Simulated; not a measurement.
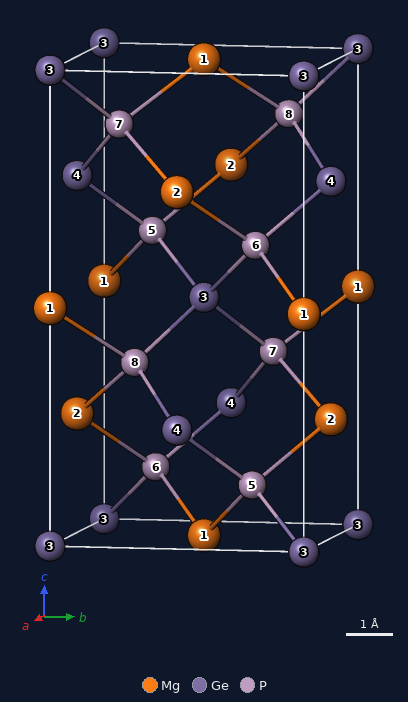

The structure as given in the input (ball-and-stick view of the cell 2 times as large as that of the calculation, set on its symmetry axes, seen slightly off an axis; atoms are numbered from 1 in the order of the input). An atom can appear more than once, as a periodic image. Near neighbours in the periodic cell (some may lie outside the picture): Mg has 4 P at 2.54 Å; Ge has 4 P at 2.33 Å; P has 2 Ge at 2.33 Å and 2 Mg at 2.54 Å.

**Band-structure calculation, with input and output: MgGeP₂**

The run: band-structure calculation of MgGeP₂ (I-42d, 8 atoms in the cell). Method and program: DFT, PBE with spin-orbit coupling, plane waves, PAW.

The structure derives from a Materials Project entry. The geometry comes from this level: r2SCAN. Figures and captions count atoms from 1; the log counts them from 0 in places.

### What the program printed
```
scf.n_extra_bands = 12 over 68 filled bands (N_el = 68.0): the run solves 80 bands
Engine: dft, aarch64-unknown-linux-gnu
Pseudopotentials: kind: paw_fr
Pseudopotential: Mg, paw_fr, valence charge 10, recommended cutoff 420 eV (normal), Mg.paw#standard-fr
Pseudopotential: Ge, paw_fr, valence charge 14, recommended cutoff 420 eV (normal), Ge.paw#standard-fr
Pseudopotential: P, paw_fr, valence charge 5, recommended cutoff 420 eV (normal), P.paw#standard-fr
Functional definition: PBE
  parameter kappa = 0.804
  parameter beta = 0.06672455060314922
  exchange = pbe_x(kappa = kappa, mu = beta*pi^2/3)
  correlation = pbe_c(beta = beta)
non-collinear run that drives no moment, with spin-orbit: no starting moment large enough to seed its density (crystal.atoms[].spin), no starting occupations that ask for one, no magnetisation constraint and no magnetic field, so the semilocal B_xc is pinned to zero
Crystal: 8 atoms, lattice volume = 176.410 Å³
Basis set: ecut = 420 eV, 3489 PW (Γ), exchange–correlation on 90×90×90 points (8 copies of the dense FFT grid, shifted against one another)
Bands: 80, of which v1, the nominal top of the filled ones, is band 68 counted from 1 (67 counted from 0)
Symmetry: 8 space group operations + 8 with time reversal
Magnetic group: BNS 122.334 (UNI 994), of the structure as read, at distance tolerance 5.6e-5 Å
k-points: 30 of 216 (time reversal used)
Projection manifold: j_resolved (fully-relativistic pseudo-atomic orbitals)
Non-local potential: Mg, projectors of the file, l = 0: 3, l = 1: 4, l = 2: 2
Non-local potential: Ge, projectors of the file, l = 0: 2, l = 1: 4, l = 2: 6, l = 3: 2
Non-local potential: P, projectors of the file, l = 0: 2, l = 1: 4, l = 2: 4
PAW form: soft (Blöchl's): semilocal exchange-correlation on the pseudo side does not see the compensation charge
PAW one-centre angular grid: Mg, 110 points (default); XC on 96 Gauss nodes
PAW one-centre angular grid: Ge, 590 points (default); XC on 64 Gauss nodes
PAW one-centre angular grid: P, 110 points (default); XC on 64 Gauss nodes
Initial density: superposition of atomic densities (chi_scale 0.1, normalization cell, long waves kept (reshape's long-wave potential 0.02 eV rms))
Initial wavefunctions: pseudopotential atomic-orbital guess
Functional: x = pbe(κ = 0.804, μ = 0.2195149727645171), c = pbe(β = 0.06672455060314922)
SCF iter   1: F=—  HF=-15464.479850 eV  |F-HF|=—  |Δ(HF+E_count)|=         —  Δρ=4.43e-2  dr2=5.04e0  dr2_m=0.00e0 (ungated)  ethr=3.10e-3  |M|=0.00e0 ∫|m|=0.00e0 μB  |m|>n=0.0e0 m-floor=0.0e0 τ_xc=0.0e0  β_m=0.30  ⟨swp⟩=6.2  Hψ=10417  notcnv=0  defer=231
preconditioner: auto → Resta (q_TF=auto, 2.327 Å⁻¹)  ε∞=4.7  [insulator: Δε(μ)=1.868 eV  Ē_g=8.231 eV  n_scr=34 (ndim 8)  ℏωp=15.8 eV  f_vac=0.000  ε∞_Penn≈4.7]
spin=Noncollinear: Resta preconditioning applied to the charge; magnetization (m_x, m_y, m_z) channels mix plain (no charge-response kernel on spin).
SCF iter   2: F=—  HF=-15463.679674 eV  |F-HF|=—  |Δ(HF+E_count)|=   8.00e-1  Δρ=3.11e-2  dr2=2.25e0  dr2_m=0.00e0 (ungated)  ethr=3.10e-3  |M|=0.00e0 ∫|m|=0.00e0 μB  |m|>n=0.0e0 m-floor=0.0e0 τ_xc=0.0e0  β_m=0.58  ⟨swp⟩=2.5  Hψ=3312  notcnv=0  defer=222
SCF iter   3: F=—  HF=-15463.191096 eV  |F-HF|=—  |Δ(HF+E_count)|=   4.89e-1  Δρ=6.69e-3  dr2=9.16e-2  dr2_m=0.00e0 (ungated)  ethr=3.10e-3  |M|=0.00e0 ∫|m|=0.00e0 μB  |m|>n=0.0e0 m-floor=0.0e0 τ_xc=0.0e0  β_m=0.64  ⟨swp⟩=3.0  Hψ=3284  notcnv=0  defer=231
SCF iter   4: F=—  HF=-15463.189835 eV  |F-HF|=—  |Δ(HF+E_count)|=   1.26e-3  Δρ=2.35e-3  dr2=1.64e-2  dr2_m=0.00e0 (ungated)  ethr=1.35e-4  |M|=0.00e0 ∫|m|=0.00e0 μB  |m|>n=0.0e0 m-floor=0.0e0 τ_xc=0.0e0  β_m=0.69  ⟨swp⟩=2.2  Hψ=4462  notcnv=0  defer=240
SCF iter   5: F=—  HF=-15463.193405 eV  |F-HF|=—  |Δ(HF+E_count)|=   3.57e-3  Δρ=7.98e-4  dr2=1.29e-3  dr2_m=0.00e0 (ungated)  ethr=2.41e-5  |M|=0.00e0 ∫|m|=0.00e0 μB  |m|>n=0.0e0 m-floor=0.0e0 τ_xc=0.0e0  β_m=0.84  ⟨swp⟩=3.1  Hψ=3800  notcnv=0  defer=240
SCF iter   6: F=—  HF=-15463.195009 eV  |F-HF|=—  |Δ(HF+E_count)|=   1.60e-3  Δρ=2.19e-4  dr2=7.91e-5  dr2_m=0.00e0 (ungated)  ethr=1.89e-6  |M|=0.00e0 ∫|m|=0.00e0 μB  |m|>n=0.0e0 m-floor=0.0e0 τ_xc=0.0e0  β_m=0.87  ⟨swp⟩=2.2  Hψ=3293  notcnv=0  defer=240
SCF iter   7: F=—  HF=-15463.195174 eV  |F-HF|=—  |Δ(HF+E_count)|=   1.65e-4  Δρ=4.69e-5  dr2=3.79e-6  dr2_m=0.00e0 (ungated)  ethr=1.16e-7  |M|=0.00e0 ∫|m|=0.00e0 μB  |m|>n=0.0e0 m-floor=0.0e0 τ_xc=0.0e0  β_m=0.89  ⟨swp⟩=2.2  Hψ=4287  notcnv=0  defer=238
SCF iter   8: F=—  HF=-15463.195182 eV  |F-HF|=—  |Δ(HF+E_count)|=   8.57e-6  Δρ=1.50e-5  dr2=3.97e-7  dr2_m=0.00e0 (ungated)  ethr=5.58e-9  |M|=0.00e0 ∫|m|=0.00e0 μB  |m|>n=0.0e0 m-floor=0.0e0 τ_xc=0.0e0  β_m=0.95  ⟨swp⟩=2.1  Hψ=4245  notcnv=0  defer=238
SCF iter   9: F=-15463.195183 eV  HF=-15463.195183 eV  |F-HF|=3.49e-8  |Δ(HF+E_count)|=   8.24e-7  Δρ=3.21e-6  dr2=2.56e-8  dr2_m=0.00e0 (ungated)  ethr=1.47e-10  |M|=0.00e0 ∫|m|=0.00e0 μB  |m|>n=0.0e0 m-floor=0.0e0 τ_xc=0.0e0  ⟨swp⟩=16.4  Hψ=14395  notcnv=0
SCF 1 converged in 9 iterations: F = -15463.195183 eV  dr2 = 2.56e-8
  greatest PAW one-centre occupation: 1.000 electrons in one spin orbital (limit 2), on the Mg atom at site 1 (counted from 0), in its partial waves of l = 0
NSCF: frozen V_eff on 9 k-points
SCF converged after 9 iterations
Magnetization: |M| = 0.0000 μB,  M = (+0.0000, +0.0000, +0.0000) μB
Absolute magnetization: 0.0000 μB (∫|m|)
  site 0: m = (+0.0000, +0.0000, +0.0000) μB, |m| = 0.0000 μB  (R = 1.05 Å)
  site 1: m = (+0.0000, +0.0000, +0.0000) μB, |m| = 0.0000 μB  (R = 1.05 Å)
  site 2: m = (+0.0000, +0.0000, +0.0000) μB, |m| = 0.0000 μB  (R = 0.96 Å)
  site 3: m = (+0.0000, +0.0000, +0.0000) μB, |m| = 0.0000 μB  (R = 0.96 Å)
  site 4: m = (+0.0000, +0.0000, +0.0000) μB, |m| = 0.0000 μB  (R = 0.96 Å)
  site 5: m = (+0.0000, +0.0000, +0.0000) μB, |m| = 0.0000 μB  (R = 0.96 Å)
  site 6: m = (+0.0000, +0.0000, +0.0000) μB, |m| = 0.0000 μB  (R = 0.96 Å)
  site 7: m = (+0.0000, +0.0000, +0.0000) μB, |m| = 0.0000 μB  (R = 0.96 Å)
Free energy (F): -15463.195183 eV
Harris-Foulkes:  -15463.195183 eV  (|F-HF|=3.49e-8)
Internal energy: -15463.195183 eV  (E = F + TS)
E sigma→0 (E₀):  -15463.195183 eV
Fermi energy:    5.738322 eV
--- Per-component energies (eV) ---
  E_band       = -1053.071381
  E_kinetic    = 654.797623
  E_local      = -9163.700116  (includes V_loc(G=0)·N_el)
  E_nonlocal   = 1167.189494
  E_hartree    = 3725.430644
  E_xc         = -454.882747
  E_vxc        = -446.743371  (∫ρ·V_xc dr)
  E_paw        = -6904.804535  (= ΣΔE_a)
  E_vpaw       = -715.477309  (= ΣTr[D̂ρ^β])
  E_aug_tail   = 0.000668  (compensation charges beyond the density's cutoff)
  E_ewald      = -4487.226213
  E_smearing   = -0.000000  (= −TS)
  E_closure    = -0.000000  (closes the sum)
  Σ components = -15463.195183   (vs F -15463.195183, Δ=0.00e0)
--- Forces (eV/Å), atoms counted from 1 ---
  atom   1  Mg     0.00000000     0.00000000     0.00000000
  atom   2  Mg     0.00000000     0.00000000     0.00000000
  atom   3  Ge     0.00000000    -0.00000000    -0.00000000
  atom   4  Ge     0.00000000    -0.00000000    -0.00000000
  atom   5  P     -0.15195419    -0.00000000    -0.00000000
  atom   6  P      0.15195419    -0.00000000     0.00000000
  atom   7  P     -0.00000000     0.15195419     0.00000000
  atom   8  P      0.00000000    -0.15195419    -0.00000000
  max |Σ_I F_I| component: 1.52e-16 eV/Å
--- Stress (GPa, compression-positive) ---
        1.764743      -0.000000      -0.000000
       -0.000000       1.764743       0.000000
       -0.000000       0.000000       1.600915
  P = ⅓ Tr σ = 1.7101 GPa (17.101 kbar)
--- Band table (eV; the first three rows and the last of 30) ---
  k-point 0: bands = ["-69.1412", "-69.1412", "-69.1412", "-69.1412", "-36.0901", "-36.0901", "-36.0892", "-36.0892", "-35.8131", "-35.8131", "-35.8120", "-35.8120", "-35.7882", "-35.7882", "-35.7876", "-35.7876", "-19.0701", "-19.0701", "-19.0690", "-19.0690", "-19.0677", "-19.0677", "-19.0645", "-19.0645", "-18.5014", "-18.5014", "-18.4966", "-18.4966", "-18.4807", "-18.4807", "-18.4789", "-18.4789", "-18.4785", "-18.4785", "-18.4761", "-18.4761", "-6.7142", "-6.7142", "-3.7200", "-3.7200", "-3.7053", "-3.7053", "-3.6110", "-3.6110", "-3.2322", "-3.2322", "0.2350", "0.2350", "1.7779", "1.7779", "1.8385", "1.8385", "2.1177", "2.1177", "2.5997", "2.5997", "2.8472", "2.8472", "3.9057", "3.9057", "3.9144", "3.9144", "5.4978", "5.4978", "5.5485", "5.5485", "5.7383", "5.7383", "7.2143", "7.2143", "7.5224", "7.5224", "7.9038", "7.9038", "9.3153", "9.3153", "9.4428", "9.4428", "9.5560", "9.5560"]
  k-point 1: bands = ["-69.1412", "-69.1412", "-69.1412", "-69.1412", "-36.0900", "-36.0900", "-36.0893", "-36.0892", "-35.8130", "-35.8130", "-35.8121", "-35.8121", "-35.7882", "-35.7882", "-35.7876", "-35.7876", "-19.0703", "-19.0697", "-19.0691", "-19.0689", "-19.0678", "-19.0673", "-19.0647", "-19.0647", "-18.5017", "-18.5003", "-18.4976", "-18.4960", "-18.4812", "-18.4804", "-18.4799", "-18.4792", "-18.4778", "-18.4777", "-18.4761", "-18.4760", "-6.5706", "-6.5704", "-4.3131", "-4.3115", "-3.8402", "-3.8358", "-3.6537", "-3.6478", "-2.6034", "-2.6032", "0.0399", "0.0467", "1.7252", "1.7321", "1.9826", "2.0048", "2.3643", "2.3874", "2.5664", "2.5845", "3.1766", "3.1770", "3.9268", "3.9437", "3.9854", "4.0002", "4.6142", "4.6256", "5.2675", "5.2686", "5.4450", "5.4474", "7.6030", "7.6149", "8.0351", "8.0448", "8.7010", "8.7058", "9.3567", "9.3731", "9.4943", "9.5142", "9.7840", "9.8147"]
  k-point 2: bands = ["-69.1412", "-69.1412", "-69.1412", "-69.1412", "-36.0899", "-36.0898", "-36.0894", "-36.0894", "-35.8128", "-35.8128", "-35.8123", "-35.8122", "-35.7881", "-35.7881", "-35.7877", "-35.7877", "-19.0702", "-19.0694", "-19.0692", "-19.0688", "-19.0673", "-19.0669", "-19.0655", "-19.0653", "-18.5013", "-18.4990", "-18.4987", "-18.4962", "-18.4817", "-18.4809", "-18.4804", "-18.4797", "-18.4771", "-18.4769", "-18.4761", "-18.4760", "-6.1748", "-6.1745", "-5.0048", "-5.0038", "-4.0205", "-4.0140", "-3.8150", "-3.8070", "-1.8096", "-1.8091", "-0.4530", "-0.4457", "1.6978", "1.7271", "1.9683", "1.9718", "2.2087", "2.2226", "3.2875", "3.3024", "3.3723", "3.3803", "4.1226", "4.1273", "4.3252", "4.3375", "4.4707", "4.4850", "4.9301", "4.9323", "5.2749", "5.2772", "7.8718", "7.8743", "7.8804", "7.8901", "9.1159", "9.1344", "9.6500", "9.6881", "9.7358", "9.7449", "9.7675", "9.8095"]
  k-point 29: bands = ["-69.1412", "-69.1412", "-69.1412", "-69.1412", "-36.0896", "-36.0896", "-36.0896", "-36.0896", "-35.8125", "-35.8125", "-35.8125", "-35.8125", "-35.7879", "-35.7879", "-35.7879", "-35.7879", "-19.0695", "-19.0695", "-19.0695", "-19.0695", "-19.0661", "-19.0661", "-19.0661", "-19.0661", "-18.4991", "-18.4991", "-18.4991", "-18.4991", "-18.4801", "-18.4801", "-18.4801", "-18.4801", "-18.4768", "-18.4768", "-18.4768", "-18.4768", "-5.8073", "-5.8073", "-5.8073", "-5.8073", "-3.7797", "-3.7797", "-3.7797", "-3.7797", "-0.9493", "-0.9493", "-0.9493", "-0.9493", "2.5083", "2.5083", "2.5083", "2.5083", "2.8550", "2.8550", "2.8550", "2.8550", "3.6935", "3.6935", "3.6935", "3.6935", "3.9264", "3.9264", "3.9264", "3.9264", "4.9710", "4.9710", "4.9710", "4.9710", "7.2929", "7.2929", "7.2929", "7.2929", "7.6621", "7.6621", "7.6621", "7.6621", "9.3181", "9.3181", "9.3181", "9.3181"]
```

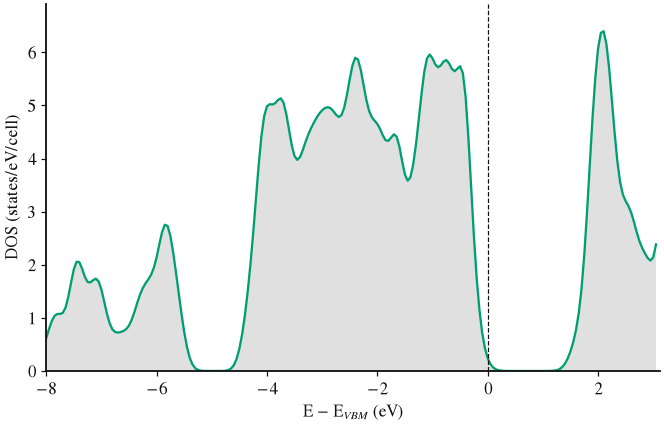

Density of states (the curve is built from the levels of the k mesh with Gaussians 0.3 eV wide, which also blur the band edges), with energies from the valence-band top. There is a gap of 1.48 eV on the k-point mesh. Small ripples come from the finite k-point mesh.

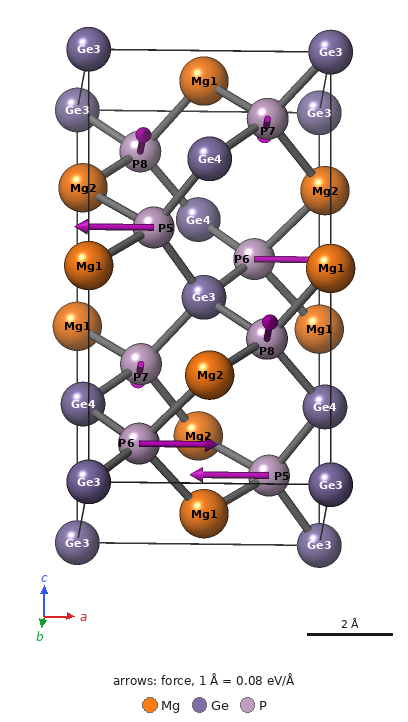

Forces on the atoms as pink arrows (ball-and-stick view of the cell 2 times as large as that of the calculation, set on its symmetry axes, seen at an oblique angle; atoms are numbered from 1 in the order of the input). The largest act on all 4 P atoms (0.15 eV/Å). The geometry is not a stationary point of this energy.

The run was set up as follows.

### The input
```yaml
crystal:
  lattice:
    - [-2.8806348373, 2.8806348373, 5.3148113962]
    - [2.8806348373, -2.8806348373, 5.3148113962]
    - [2.8806348373, 2.8806348373, -5.3148113962]
  atoms:
    - { symbol: Mg, position: [0.5, 0.5, 0.0] }
    - { symbol: Mg, position: [0.25, 0.75, 0.5] }
    - { symbol: Ge, position: [0.0, 0.0, 0.0] }
    - { symbol: Ge, position: [0.75, 0.25, 0.5] }
    - { symbol: P, position: [0.875, 0.9053542847, 0.5303542847] }
    - { symbol: P, position: [0.375, 0.3446457153, 0.4696457153] }
    - { symbol: P, position: [0.0946457153, 0.625, 0.9696457153] }
    - { symbol: P, position: [0.6553542847, 0.125, 0.0303542847] }
kpoints:
  mp_grid: { grid: [6, 6, 6] }
  band_path:
    path:
      - [0.0, 0.0, 0.0]
      - [0.0, 0.0, 0.5]
      - [0.25, 0.25, 0.25]
      - [0.0, 0.5, 0.0]
      - [0.5, 0.5, -0.5]
      - [0.32344136, 0.67655864, -0.32344136]
      - [-0.32344136, 0.32344136, 0.32344136]
      - [-0.14688272, 0.14688272, 0.5]
      - [0.5, 0.5, -0.14688272]
    npoints: 1
hamiltonian:
  xc: pbe
scf:
  occupations: { method: fixed }
  n_extra_bands: 12
magnetization:
  noncollinear: true
  spin_orbit: true
output:
  forces: true
  stress: true
  eigenvalues: true
```

Run as:
```bash
dft run input.yaml --threads 4 --pin off --max-ram 5529MiB --backend cpu --events-out ev --progress --plain --runs-dir out
```

### Summary

| quantity | value |
| --- | --- |
| outcome | converged |
| space group (tolerance 0.01 Å) | I-42d (122) |
| electrons treated | 68 |
| free energy | −15463.1952 eV |
| Fermi energy | 5.738 eV |
| gap on the k-point mesh | 1.48 eV |
| net moment of the cell | 0.00 μB |
| integrated absolute moment | 0.00 μB |
| pressure | 1.71 GPa |
| largest force (length of the vector) | 0.152 eV/Å |
| hardware | 4 threads of Arm Neoverse V1, 24 GiB of memory available, shared host |
| wall time | 56 s (CPU time 3.7 min) |
| peak memory | 1.7 GiB |
